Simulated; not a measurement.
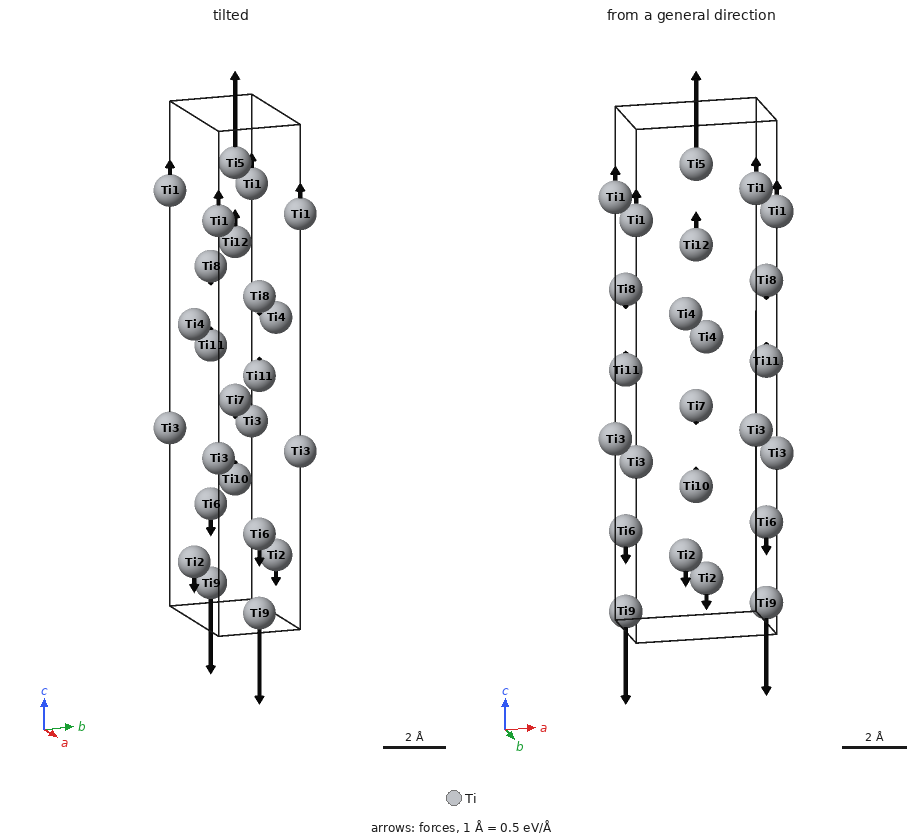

Drawn in the spheres-only manner and seen slightly off an axis and from a general direction. The edges of the simulation cell are marked. The arrows are the computed forces on the atoms.

System: Ti. Theory: DFT r2SCAN, scalar-relativistic, plane waves, PAW. Numerical settings: wavefunction cutoff 500 eV, k-point mesh 10×16×3, Gaussian smearing of 0.15 eV, no spin polarisation.

**Is the structure at a minimum of the energy?**

No. The atoms still feel forces of up to about 1.3 eV/Å, far above a usual threshold of 0.01 to 0.03 eV/Å.

**On which atom is the force largest?**

Ti5 and Ti9, about 1.3 eV/Å.

The model was built from a structure listed in the Materials Project. The crystal was then opened or pressed together across a cut. A calculation with the program used it as input.

Time and hardware: the r2SCAN single point behind this (12 atoms in its input) took 6.2 min of wall time on 2 threads of Intel Xeon at 2.5 GHz (Skylake/Cascade Lake), with a peak memory of 2.1 GiB. The host was shared with other jobs. The program was a development build.
